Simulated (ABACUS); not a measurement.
**Electronic-structure run of WS$_{2}$ (part 2 of 2)**

Continued. System: WS$_{2}$ (P-6m2, 3 atoms in the cell). Method: Kohn-Sham DFT of a periodic cell, PBE, GBRV ultrasoft 1.5 PBE, no spin polarisation (ABACUS 3.10.1); cutoff 544.23 eV, 8×8×2 k-mesh, fermi-dirac of 0.05 eV. The structure derives from a Materials Project entry.

Geometry of the input (Å; fractional positions):
```
3.1835  0.0000  0.0000
-1.5918  2.7570  0.0000
0.0000  0.0000  16.9506
W  0.0000  0.0000  0.0000
S  0.3333  0.6667  0.0920
S  0.3333  0.6667  0.9080
```

## What the program printed, continued
```
----------------------------------------------------------
 E_KohnSham     -207.4870780815      -2823.0065232799
 E_Harris       -206.1553934754      -2804.8880246979
 E_Fermi        0.0558256448         0.7595468639
----------------------------------------------------------

 PW ALGORITHM --------------- ION=   1  ELEC=   2--------------------------------

 Density error is 0.101779767848
                          Error Threshold = 0.000418899847969
----------------------------------------------------------
     Energy           Rydberg                 eV
----------------------------------------------------------
 E_KohnSham     -207.4908719264      -2823.0581411877
 E_Harris       -200.5971839264      -2729.2647041526
 E_Fermi        0.0262842581         0.3576156774
----------------------------------------------------------

 PW ALGORITHM --------------- ION=   1  ELEC=   3--------------------------------

 Density error is 0.0196577477508
                          Error Threshold = 0.00039146064557
----------------------------------------------------------
     Energy           Rydberg                 eV
----------------------------------------------------------
 E_KohnSham     -207.5121780886      -2823.3480263958
 E_Harris       -208.8587403970      -2841.6689465016
 E_Fermi        0.0747155471         1.0165571695
----------------------------------------------------------

 PW ALGORITHM --------------- ION=   1  ELEC=   4--------------------------------

 Density error is 0.000926360723731
                          Error Threshold = 7.56067221185e-05
----------------------------------------------------------
     Energy           Rydberg                 eV
----------------------------------------------------------
 E_KohnSham     -207.5145812589      -2823.3807232050
 E_Harris       -206.5096100806      -2809.7073888549
 E_Fermi        0.0685459601         0.9326156327
----------------------------------------------------------

 PW ALGORITHM --------------- ION=   1  ELEC=   5--------------------------------

 Density error is 0.000361631028478
                          Error Threshold = 3.5629258605e-06
----------------------------------------------------------
     Energy           Rydberg                 eV
----------------------------------------------------------
 E_KohnSham     -207.5145634215      -2823.3804805154
 E_Harris       -206.7987399569      -2813.6412026337
 E_Fermi        0.0769117138         1.0464375508
----------------------------------------------------------

 PW ALGORITHM --------------- ION=   1  ELEC=   6--------------------------------

 Density error is 0.00020887561229
                          Error Threshold = 1.39088857107e-06
----------------------------------------------------------
     Energy           Rydberg                 eV
----------------------------------------------------------
 E_KohnSham     -207.5145156870      -2823.3798310535
 E_Harris       -207.0144159099      -2816.5756245169
 E_Fermi        0.0794862286         1.0814656209
----------------------------------------------------------

 PW ALGORITHM --------------- ION=   1  ELEC=   7--------------------------------

 Density error is 0.00010903286535
                          Error Threshold = 8.03367739578e-07
----------------------------------------------------------
     Energy           Rydberg                 eV
----------------------------------------------------------
 E_KohnSham     -207.5145251803      -2823.3799602169
 E_Harris       -207.1504396855      -2818.4263229286
 E_Fermi        0.0832590395         1.1327973471
----------------------------------------------------------

 PW ALGORITHM --------------- ION=   1  ELEC=   8--------------------------------

 Density error is 4.09772733615e-05
                          Error Threshold = 4.19357174424e-07
----------------------------------------------------------
     Energy           Rydberg                 eV
----------------------------------------------------------
 E_KohnSham     -207.5145504974      -2823.3803046734
 E_Harris       -207.2938331377      -2820.3772909336
 E_Fermi        0.0894628524         1.2172045521
----------------------------------------------------------

 PW ALGORITHM --------------- ION=   1  ELEC=   9--------------------------------

 Density error is 1.58022514382e-05
                          Error Threshold = 1.57604897544e-07
----------------------------------------------------------
     Energy           Rydberg                 eV
----------------------------------------------------------
 E_KohnSham     -207.5145843648      -2823.3807654627
 E_Harris       -207.3894196484      -2821.6778121314
 E_Fermi        0.0917356721         1.2481278502
----------------------------------------------------------

 PW ALGORITHM --------------- ION=   1  ELEC=  10--------------------------------

 Density error is 1.26937480183e-06
                          Error Threshold = 6.07778901471e-08
----------------------------------------------------------
     Energy           Rydberg                 eV
----------------------------------------------------------
 E_KohnSham     -207.5145943114      -2823.3809007936
 E_Harris       -207.4856034904      -2822.9864604382
 E_Fermi        0.0932792506         1.2691293130
----------------------------------------------------------

 PW ALGORITHM --------------- ION=   1  ELEC=  11--------------------------------

 Density error is 5.0225987319e-08
                          Error Threshold = 4.88221077626e-09
----------------------------------------------------------
     Energy           Rydberg                 eV
----------------------------------------------------------
 E_KohnSham     -207.5145946518      -2823.3809054247
 E_Harris       -207.5081699999      -2823.2934935514
 E_Fermi        0.0949440200         1.2917796624
----------------------------------------------------------

 PW ALGORITHM --------------- ION=   1  ELEC=  12--------------------------------

 Density error is 1.08385635407e-08
                          Error Threshold = 1.93176874304e-10
----------------------------------------------------------
     Energy           Rydberg                 eV
----------------------------------------------------------
 E_KohnSham     -207.5145946588      -2823.3809055197
 E_Harris       -207.5120425951      -2823.3461829123
 E_Fermi        0.0949552710         1.2919327401
----------------------------------------------------------

 PW ALGORITHM --------------- ION=   1  ELEC=  13--------------------------------

 Density error is 3.2685353141e-10
                          Error Threshold = 4.16867828489e-11
----------------------------------------------------------
     Energy           Rydberg                 eV
----------------------------------------------------------
 E_KohnSham     -207.5145946613      -2823.3809055538
 E_KS(sigma->0) -207.5145946613      -2823.3809055537
 E_Harris       -207.5145465346      -2823.3802507564
 E_band         -34.3058243562       -466.7546858310
 E_one_elec     -863.1198819601      -11743.3484517446
 E_Hartree      432.0942426836       5878.9437734917
 E_xc           -58.2010938375       -791.8665060222
 E_Ewald        281.7121384527       3832.8902787216
 E_entropy(-TS) -0.0000000000        -0.0000000002
 E_descf        0.0000000000         0.0000000000
 E_exx          0.0000000000         0.0000000000
 E_Fermi        0.0948962363         1.2911295322
----------------------------------------------------------

 charge density convergence is achieved
 final etot is -2823.3809056 eV
 EFERMI = 1.2911295322 eV
The vacuum level is 6.0262283158 eV

 STATE ENERGY(eV) AND OCCUPATIONS    NSPIN == 1
 1/5 kpoint (Cartesian) = 0.0000 0.0000 0.0000 (4205 pws)
       1       -73.7324      0.0156250
       2       -37.9712      0.0156250
       3       -37.8211      0.0156250
       4       -37.8211      0.0156250
       5       -14.4896      0.0156250
       6       -12.8137      0.0156250
       7       -6.05119      0.0156250
       8       -2.60503      0.0156250
       9       -2.60503      0.0156250
      10       -1.77457      0.0156250
      11       -1.35773      0.0156250
      12       -1.35773      0.0156250
      13       0.301394      0.0156250
      14        3.19222    4.79857e-19
      15        3.19222    4.79857e-19
      16        3.37367    1.27387e-20
      17        3.37367    1.27387e-20
      18        5.20241    1.66286e-36
      19        5.73129    4.23709e-41
      20        5.73622    3.83930e-41
      21        6.78249    3.13655e-50
      22        8.32983    1.13872e-63
      23        8.94741    4.92233e-69

 2/5 kpoint (Cartesian) = -0.039265 0.022670 0.0000 (4249 pws)
       1       -73.7300      0.0937500
       2       -37.9624      0.0937500
       3       -37.8715      0.0937500
       4       -37.8331      0.0937500
       5       -14.2362      0.0937500
       6       -12.7233      0.0937500
       7       -5.75441      0.0937500
       8       -3.21641      0.0937500
       9       -2.52874      0.0937500
      10       -2.35860      0.0937500
      11       -1.72930      0.0937500
      12       -1.06019      0.0937500
      13       0.137233      0.0937500
      14        2.87588    1.61057e-15
      15        3.06217    3.88074e-17
      16        3.16229    5.23908e-18
      17        3.63872    3.81133e-22
      18        5.66459    9.65159e-40
      19        6.03575    5.76365e-43
      20        6.56193    1.55028e-47
      21        7.25272    1.54954e-53
      22        8.59828    3.18308e-65
      23        9.70181    8.27390e-75

 3/5 kpoint (Cartesian) = -0.078530 0.045339 0.0000 (4254 pws)
       1       -73.7241      0.0937500
       2       -37.9901      0.0937500
       3       -37.9406      0.0937500
       4       -37.8609      0.0937500
       5       -13.5656      0.0937500
       6       -12.4867      0.0937500
       7       -5.19525      0.0937500
       8       -4.21663      0.0937500
       9       -3.55958      0.0937500
      10       -2.41925      0.0937500
      11       -1.75811      0.0937500
      12       -1.32542      0.0937500
      13      -0.540031      0.0937500
      14        2.66004    1.20716e-13
      15        2.86923    1.83988e-15
      16        3.47619    9.83514e-21
      17        4.42532    5.60748e-29
      18        6.51424    4.02340e-47
      19        6.86862    3.36133e-50
      20        7.47865    1.68994e-55
      21        8.28774    1.58545e-62
      22        8.96767    1.96940e-68
      23        9.57618    1.02078e-73

 4/5 kpoint (Cartesian) = -0.11779 0.068009 0.0000 (4300 pws)
       1       -73.7182      0.0937500
       2       -38.1068      0.0937500
       3       -37.9191      0.0937500
       4       -37.8888      0.0937500
       5       -12.7674      0.0937500
       6       -12.2166      0.0937500
       7       -5.76513      0.0937500
       8       -4.46119      0.0937500
       9       -4.13597      0.0937500
      10       -2.95236      0.0937500
      11       -1.67943      0.0937500
      12       -1.19689      0.0937500
      13      -0.884658      0.0937500
      14        2.94438    4.09308e-16
      15        3.12289    1.15206e-17
      16        4.15040    1.36978e-26
      17        4.92551    2.53594e-33
      18        6.54738    2.07384e-47
      19        7.68456    2.74971e-57
      20        7.71645    1.45333e-57
      21        8.74079    1.84096e-66
      22        8.74396    1.72768e-66
      23        10.1688    7.27473e-79

 5/5 kpoint (Cartesian) = 0.15706 0.27203 0.0000 (4328 pws)
       1       -73.7158      0.0468750
       2       -38.1545      0.0468750
       3       -37.9104      0.0468750
       4       -37.9003      0.0468750
       5       -12.3740      0.0468750
       6       -12.0917      0.0468750
       7       -6.19561      0.0468750
       8       -4.83180      0.0468750
       9       -4.12839      0.0468750
      10       -3.14489      0.0468750
      11       -1.79478      0.0468750
      12      -0.998937      0.0468750
      13      -0.618272      0.0468750
      14        3.14303    3.85052e-18
      15        3.60728    3.57353e-22
      16        4.36858    8.72028e-29
      17        5.06815    7.31461e-35
      18        5.40033    9.52598e-38
      19        7.93603    8.99643e-60
      20        8.18840    5.78062e-62
      21        9.39356    1.96824e-72
      22        9.77183    1.01985e-75
      23        10.3903    4.32998e-81

------------------------------------------------------------------------------------------
 TOTAL-FORCE (eV/Angstrom)
------------------------------------------------------------------------------------------
                        W1         0.0000000000         0.0000000000         0.0000000000
                        S1         0.0000000000         0.0000000000         0.2921263317
                        S2         0.0000000000         0.0000000000        -0.2921263317
------------------------------------------------------------------------------------------

----------------------------------------------------------------
 TOTAL-STRESS (KBAR)
----------------------------------------------------------------
         1.2150356886         0.0000000000         0.0000000000
         0.0000000000         1.2150356887        -0.0000000000
        -0.0000000000         0.0000000000         5.8196362681
----------------------------------------------------------------
 TOTAL-PRESSURE: 2.749903 KBAR

 --------------------------------------------
 !FINAL_ETOT_IS -2823.3809055538249595 eV
 --------------------------------------------
```

## Standard output
```
ABACUS v3.10.1

               Atomic-orbital Based Ab-initio Computation at UStc                    Local thread limit: 64

%%%%%%%%%%%%%%%%%%%%%%%%%%%%%%%%%%%%%%%%%%%%%%%%%%%%%%%%%%%%%%%%%%%%%%%%%%%%%%%%%%%%%%%%%%%%%%%%%%%%%%%%%
 Warning: the number of valence electrons in pseudopotential > 6 for W: [Xe] 4f14 5d4 6s2
 Pseudopotentials with additional electrons can yield (more) accurate outcomes, but may be less efficient.
 If you're confident that your chosen pseudopotential is appropriate, you can safely ignore this warning.
%%%%%%%%%%%%%%%%%%%%%%%%%%%%%%%%%%%%%%%%%%%%%%%%%%%%%%%%%%%%%%%%%%%%%%%%%%%%%%%%%%%%%%%%%%%%%%%%%%%%%%%%%

 UNIFORM GRID DIM        : 25 * 25 * 135
 UNIFORM GRID DIM(BIG)   : 36 * 36 * 192
 UNIFORM GRID DIM(DENSE) : 36 * 36 * 192
 ---------------------------------------------------------
 Self-consistent calculations for electrons
 ---------------------------------------------------------
 SPIN    KPOINTS         PROCESSORS  THREADS
 1       20              4           4
 ---------------------------------------------------------
 Use plane wave basis
 ---------------------------------------------------------
 ELEMENT NATOM       XC
 W       1
 S       2
 ---------------------------------------------------------
 Initial plane wave basis and FFT box
 ---------------------------------------------------------
 -------------------------------------------
 SELF-CONSISTENT :
 -------------------------------------------
 START CHARGE      : atomic
 ITER       ETOT/eV          EDIFF/eV         DRHO
 DA1     -2.82300652e+03   0.00000000e+00   1.0891e-01
 DA2     -2.82305814e+03  -5.16179078e-02   1.0178e-01
 DA3     -2.82334803e+03  -2.89885208e-01   1.9658e-02
 DA4     -2.82338072e+03  -3.26968092e-02   9.2636e-04
 DA5     -2.82338048e+03   2.42689672e-04   3.6163e-04
 DA6     -2.82337983e+03   6.49461841e-04   2.0888e-04
 DA7     -2.82337996e+03  -1.29163384e-04   1.0903e-04
 DA8     -2.82338030e+03  -3.44456500e-04   4.0977e-05
 DA9     -2.82338077e+03  -4.60789314e-04   1.5802e-05
 DA10    -2.82338090e+03  -1.35330850e-04   1.2694e-06
 DA11    -2.82338091e+03  -4.63109837e-06   5.0226e-08
 DA12    -2.82338091e+03  -9.50559710e-08   1.0839e-08
 DA13    -2.82338091e+03  -3.41132665e-08   3.2685e-10
----------------------------------------------------------------
 TOTAL-STRESS (KBAR)
----------------------------------------------------------------
         1.2150356886         0.0000000000         0.0000000000
         0.0000000000         1.2150356887        -0.0000000000
        -0.0000000000         0.0000000000         5.8196362681
----------------------------------------------------------------
 TOTAL-PRESSURE: 2.749903 KBAR
```

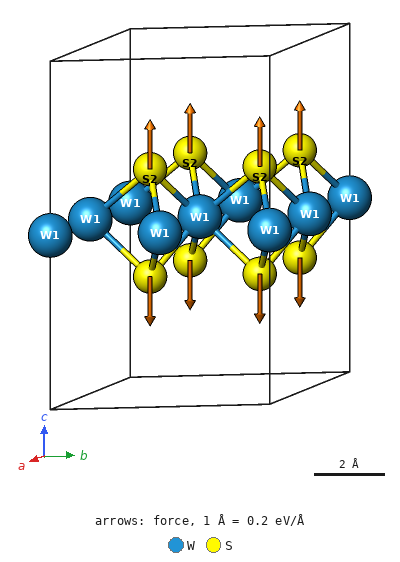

*Forces on the atoms as orange arrows (ball-and-stick view of the 2 × 2 repeat of the cell, with the vacuum cut short, seen slightly off an axis; atoms are numbered from 1 in the order of the input).*

The largest act on S2, S3 (0.29 eV/Å). The geometry is not a stationary point of this energy.
